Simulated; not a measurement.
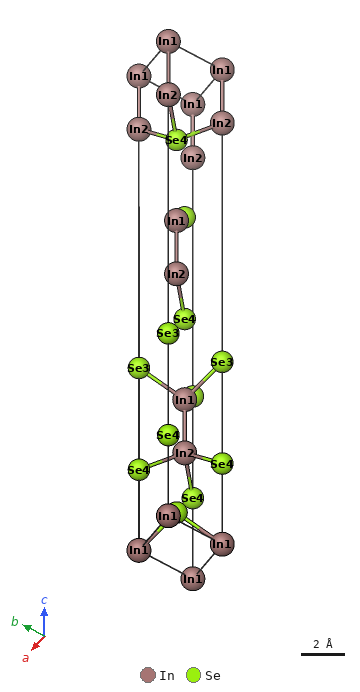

Reference structure: a symmetric starting cell of InSe. Style: ball-and-stick. Shown: the conventional cell (3 times the calculation's cell), from a free direction. Lengths and directions refer to the drawn axes.

Level of theory: DFT PBEsol, scalar-relativistic, plane waves, PAW. Settings: plane-wave cutoff 420 eV; k-point mesh 12 × 12 × 12; occupations gaussian; smearing width 0.05 eV; no spin polarisation.

Change: The cell is strained by 0.0 % along c and +1.5 % across it (volume +3.0 %) and atoms are displaced by up to 0.21 Å (root mean square over those that move 0.15 Å) relative to the cell: In1 0.05 Å along +c, Se3 0.21 Å along −c. No relaxation follows. The starting cell wasn't computed here and needn't be at equilibrium, so the pressure needn't be due to the change alone.

Q: What does the calculation give for the changed structure?

A: Among the bonded contacts that change: In–In 2.799 → 2.890 Å, In–Se 2.639 → 2.554 to 2.561 Å. The space group stays R3m (No. 160). The pressure is 3.5 GPa (not all of it need come from the change, since the unchanged cell can be under pressure at this level too). The principal stresses (compression positive) are 1.8 GPa along c and 4.4 GPa across it. The largest force is 1.7 eV/Å, on In1, along −c. The forces mostly point back along the displacements (cosine −0.77).

Drawn alike, the variant:

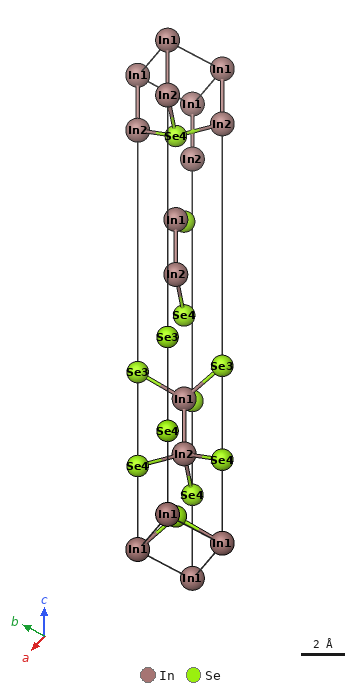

Cost: the PBEsol single point behind this (4 atoms in its input) took 97 s of wall time on one thread (processor not recorded). The program was a development build.
